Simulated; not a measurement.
# Geometry relaxation, with input and output: GaN

GaN (Fm-3m, 2 atoms in the cell), computed with DFT, PBE, plane-wave PAW, default files, scalar-relativistic, no spin polarisation.

The structure derives from an entry of the Crystallography Open Database.

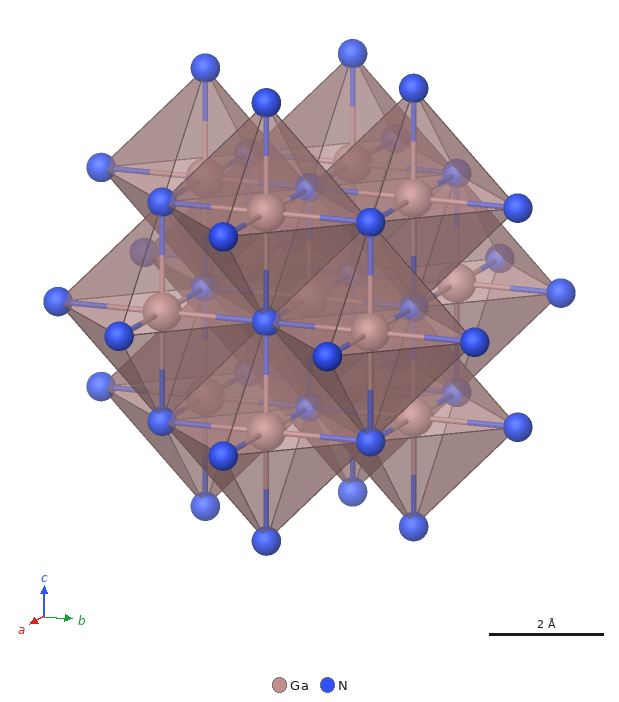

Figure 1. The structure as given in the input (polyhedral view of the cell 4 times as large as that of the calculation, set on its symmetry axes, seen slightly off an axis; polyhedra are completed across the faces of the cell).

The input:
```yaml
crystal:
  lattice:
    - [0.0, 1.9925, 1.9925]
    - [1.9925, 0.0, 1.9925]
    - [1.9925, 1.9925, 0.0]
  atoms:
    - { symbol: Ga, position: [0.5, 0.5, 0.5] }
    - { symbol: "N", position: [0.0, 0.0, 0.0] }
kpoints:
  mp_grid: { grid: [12, 12, 12] }
scf:
  occupations: { method: fermi_dirac, width: 0.02 }
hamiltonian:
  xc: pbe
  pseudopotentials: { kind: paw }
output:
  forces: true
  stress: true
  populations: true
  efg:
    quadrupole_moments_barn: { Ga: 0.107, "N": 0.02044 }
    contact_densities: true
relax:
  f_tol: 0.02
  max_steps: 60
```

Machine: 1 thread of an Arm (aarch64) CPU, shared host.

Launch command:
```bash
dft run input.yaml --threads 1 --pin off --max-ram 2560MiB --backend cpu --events-out ev --progress --plain --runs-dir out
```

The program's output:
```
Warning: output.stress: scf.convergence.dr2_threshold = 1e-7 eV (the SCF's general default) is looser than the 2e-10 eV advised for a printed stress (1e-10 eV for each atom of the cell: 2). What an SCF threshold leaves in a stress goes as its square root, and in the free energy as the threshold itself, and one threshold admits the most on a small cell: of the crystals measured, under no hybrid functional and no lock of the moments, on runs that ended without the residual-converged pass, on stresses that held no estimate of that error, the worst erred by over 100 MPa in a component at 1e-7 eV an atom and by under 5 at 1e-10. Every solve of this run answers to scf.convergence.dr2_threshold, and the tensor of one is reported: a single SCF on the reported geometry and on this run's grids (its basis.xc_grid and basis.ecutrho_ratio typed), with scf.convergence.dr2_threshold at 2e-10 eV or tighter, prints it and tightens no other solve. Else set scf.convergence.dr2_threshold to 2e-10 eV or tighter. The threshold is an SCF's pass mark: one that does not reach it within its budget of iterations ends unconverged, or closes short of it on a stop that the run arms, and scf.convergence.dr2_threshold's page says what that costs each kind of run
Engine: dft, aarch64-unknown-linux-gnu
Pseudopotentials: kind: paw
Pseudopotential: Ga, paw, valence charge 13, recommended cutoff 420 eV (normal), Ga.paw
Pseudopotential: N, paw, valence charge 5, recommended cutoff 420 eV (normal), N.paw
Functional definition: PBE
  parameter kappa = 0.804
  parameter beta = 0.06672455060314922
  exchange = pbe_x(kappa = kappa, mu = beta*pi^2/3)
  correlation = pbe_c(beta = beta)
Crystal: 2 atoms, lattice volume = 15.821 Å³
Basis set: ecut = 420 eV, 331 PW (Γ), exchange–correlation on 40×40×40 points (8 copies of the dense FFT grid, shifted against one another)
Bands: 13, of which v1, the nominal top of the filled ones, is band 9 counted from 1 (8 counted from 0)
Symmetry: 48 space group operations
Space group: Fm-3m (ITA 225), of the structure as read, at distance tolerance 2.5e-5 Å
k-points: 72 of 1728
Non-local potential: Ga, projectors of the file, l = 0: 2, l = 1: 2, l = 2: 3, l = 3: 1
Non-local potential: N, projectors of the file, l = 0: 2, l = 1: 2, l = 2: 1
PAW form: soft (Blöchl's): semilocal exchange-correlation on the pseudo side does not see the compensation charge
PAW one-centre angular grid: Ga, 590 points (default); XC on 64 Gauss nodes
PAW one-centre angular grid: N, 110 points (default); XC on 64 Gauss nodes
Initial density: superposition of atomic densities (neutral atoms: chi_scale 0, normalization atom), corrected by the library's trained network
Initial wavefunctions: pseudopotential atomic-orbital guess
Functional: x = pbe(κ = 0.804, μ = 0.2195149727645171), c = pbe(β = 0.06672455060314922)
SCF iter   1: F=—  HF=-4166.317811 eV  |F-HF|=—  |Δ(HF+E_count)|=         —  Δρ=3.35e-3  dr2=1.28e-3  ethr=1.77e-3  ⟨swp⟩=4.7  Hψ=4776  notcnv=0
preconditioner: auto → none  [insulator: Δε(μ)=1.800 eV  Ē_g=21.050 eV  σ=0.020 eV  W_gap=1.00  n_scr=8 (ndim 8)  ℏωp=39.6 eV  f_vac=0.000  D(μ)=0.00/eV (n_scr^D=0)  ε∞_Penn≈4.5]
SCF iter   2: F=—  HF=-4166.317449 eV  |F-HF|=—  |Δ(HF+E_count)|=   3.61e-4  Δρ=1.16e-3  dr2=7.36e-5  ethr=7.11e-6  ⟨swp⟩=2.7  Hψ=2367  notcnv=0
SCF iter   3: F=—  HF=-4166.317476 eV  |F-HF|=—  |Δ(HF+E_count)|=   2.64e-5  Δρ=5.39e-4  dr2=1.54e-5  ethr=4.09e-7  ⟨swp⟩=2.2  Hψ=1558  notcnv=0
SCF iter   4: F=—  HF=-4166.317490 eV  |F-HF|=—  |Δ(HF+E_count)|=   1.44e-5  Δρ=8.93e-5  dr2=9.65e-7  ethr=8.54e-8  ⟨swp⟩=2.9  Hψ=1615  notcnv=0
iter 5 did not close the SCF: its close was put off for the readings that it lacked (scf_convergence_deferred on its scf_iter line)
SCF iter   5: F=-4166.317489 eV  HF=-4166.317489 eV  |F-HF|=8.42e-9  |Δ(HF+E_count)|=   4.77e-7  Δρ=2.93e-5  dr2=5.80e-8  ethr=5.36e-9  ⟨swp⟩=2.0  Hψ=1523  notcnv=0
SCF iter   6: F=-4166.317489 eV  HF=-4166.317489 eV  |F-HF|=1.32e-10  |Δ(HF+E_count)|=   2.21e-8  Δρ=3.10e-6  dr2=1.02e-9  ethr=3.22e-10  ⟨swp⟩=2.1  Hψ=3256  notcnv=0
SCF 1 converged in 6 iterations: F = -4166.317489 eV  dr2 = 1.02e-9
  greatest PAW one-centre occupation: 0.998 electrons in one spin orbital (limit 2), on the Ga atom at site 0 (counted from 0), in its partial waves of l = 2
relax step   1: F+E_penalty+E_count = -4166.31748945 eV  Δ(F+E_penalty+E_count) = +0.000e0 eV  max|allowed force component| = 1.190e-29 eV/Å  Δτ_max = 0.0000 Å  (6 SCF iters, accepted)
```

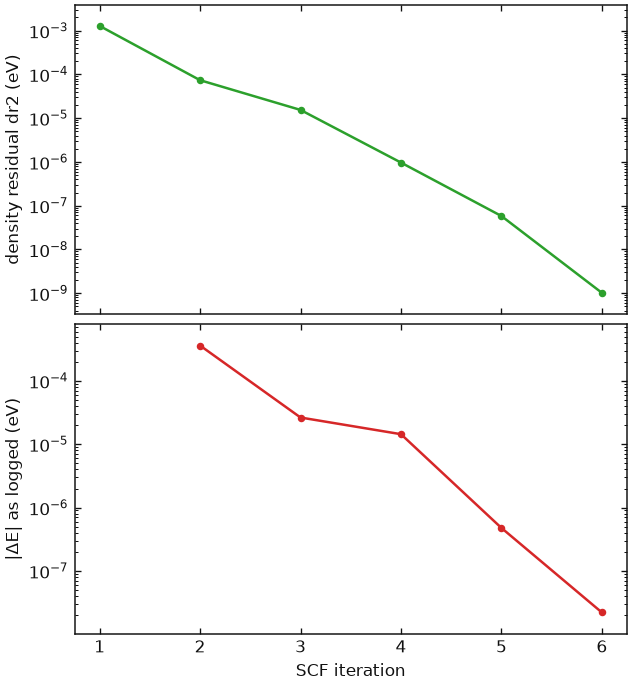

Figure 2. Convergence of the self-consistent field: density residual dr2 and size of the energy change against the SCF iteration. The residual falls at every step.

```
NSCF: frozen V_eff on 72 k-points
the band table was solved once a step of the walk had ended and its energy, with any forces and stress, was formed, with the checks that follow a solve (4953 applications of the Hamiltonian). They found nothing against the state; the energy, forces and stress were not computed again (output.eigenvalues in the input reference)
SCF converged after 6 iterations
Free energy (F): -4166.317489 eV
Harris-Foulkes:  -4166.317489 eV  (|F-HF|=1.32e-10)
Internal energy: -4166.317489 eV  (E = F + TS)
E sigma→0 (E₀):  -4166.317489 eV
Fermi energy:    17.517329 eV
--- Per-component energies (eV) ---
  E_band       = 103.113108
  E_kinetic    = 257.518730
  E_local      = -1515.931912  (includes V_loc(G=0)·N_el)
  E_nonlocal   = 478.816222
  E_hartree    = 732.368154
  E_xc         = -131.691279
  E_vxc        = -138.261821  (∫ρ·V_xc dr)
  E_paw        = -2124.425729  (= ΣΔE_a)
  E_vpaw       = -443.763202  (= ΣTr[D̂ρ^β])
  E_aug_tail   = 0.000106  (compensation charges beyond the density's cutoff)
  E_ewald      = -1862.971781
  E_smearing   = -0.000000  (= −TS)
  E_closure    = 0.000000  (closes the sum)
  Σ components = -4166.317489   (vs F -4166.317489, Δ=0.00e0)
--- Forces (eV/Å), atoms counted from 1 ---
  atom   1  Ga     0.00000000    -0.00000000    -0.00000000
  atom   2  N     -0.00000000     0.00000000    -0.00000000
  max |Σ_I F_I| component: 1.83e-29 eV/Å
--- Stress (GPa, compression-positive) ---
       69.107255       0.000000      -0.000000
       -0.000000      69.107255      -0.000000
       -0.000000      -0.000000      69.107255
  P = ⅓ Tr σ = 69.1073 GPa (691.073 kbar)
--- PAW observables at the nuclei: V_zz in 10²¹ V/m², potentials from the cell's mean, atoms counted from 1 ---
  atom   1  Ga V_zz =    +0.000000   η = 0.0000   by run symmetry: forbidden   C_q = +0.0000 MHz
            electrostatic potential = -4141.822003 V   contact ρ = 187389.151723 e/Å³
  atom   2  N  V_zz =    +0.000000   η = 0.0000   by run symmetry: forbidden   C_q = +0.0000 MHz
            electrostatic potential = -526.086601 V   contact ρ = 1413.812762 e/Å³
--- Band table (eV; the first three rows and the last of 72) ---
  k-point 0: bands = ["-2.6375", "2.4922", "2.4922", "2.4922", "2.6411", "2.6411", "15.8418", "15.8418", "15.8418", "21.0306", "32.2450", "32.2450", "32.2450"]
  k-point 1: bands = ["-2.4766", "2.4801", "2.5033", "2.5033", "2.6231", "2.6231", "15.0735", "15.8741", "15.8741", "21.6067", "30.1848", "32.0557", "32.0557"]
  k-point 2: bands = ["-2.0036", "2.4452", "2.4854", "2.4854", "2.6229", "2.6229", "13.3886", "15.9658", "15.9658", "22.6082", "28.3310", "30.8898", "30.8898"]
  k-point 71: bands = ["0.2473", "2.4525", "2.4525", "2.4733", "2.9393", "5.6846", "10.1755", "10.1755", "11.5223", "23.2434", "28.0056", "28.0056", "28.2613"]
--- Relaxed structure (1 steps of the walk, 1 accepted, 0 SCFs on fresh bases) ---
  F+E_penalty+E_count = -4166.31748945 eV   max|allowed force component| = 1.190e-29 eV/Å
  atoms:
    - { symbol: Ga, position: [0.5, 0.5, 0.5] }
    - { symbol: N, position: [0.0, 0.0, 0.0] }
--- Löwdin populations: 2 sites ---
  site symbol       q [e]
     0     Ga     12.1286
     1      N      5.8218
  spilling = 0.002758 (of n_electrons = 18.000000)
```

File populations.tsv:
```
# site	symbol	l	j	q
# orbitals = lowdin
# n_electrons = 18.000000
# spilling = 0.002758
0	Ga	0_4S	-	0.697565
0	Ga	1_4P	-	1.447350
0	Ga	2_3D	-	9.983663
1	N	0_2S	-	1.401113
1	N	1_2P	-	4.420662
```

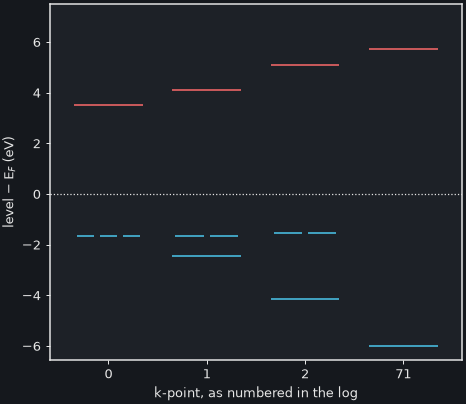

Figure 3. Kohn–Sham levels near the Fermi level (dotted) at the few k-points that the log prints; levels within 0.02 eV of each other stand side by side. Among these points the highest filled and lowest empty levels are 5.06 eV apart; the gap on the full mesh, 1.82 eV, has an edge at a point that isn't printed.

Key numbers:

| quantity | value |
| --- | --- |
| outcome | converged |
| space group (tolerance 0.01 Å) | Fm-3m (225) |
| electrons treated | 18 |
| free energy | −4166.3175 eV |
| Fermi energy | 17.517 eV |
| gap on the k-point mesh | 1.82 eV |
| pressure | 69.11 GPa |
| final volume | 15.82 Å³ |
| field gradient V_zz (10²¹ V/m²) | zero at all sites |
| largest force (length of the vector) | under 0.001 eV/Å |
| wall time | 3.1 s |
| peak memory | 0.34 GiB |

Notes:

The input already met the tolerances, so nothing moved. The program warns: the SCF threshold is looser than advised for the printed stress. The cell is under a pressure of 69 GPa at this level, so it is not at its volume of zero pressure.

Notes:

The program warns: the SCF threshold is looser than advised for the printed stress. The cell is under a pressure of 69 GPa at this level, so it is not at its volume of zero pressure.
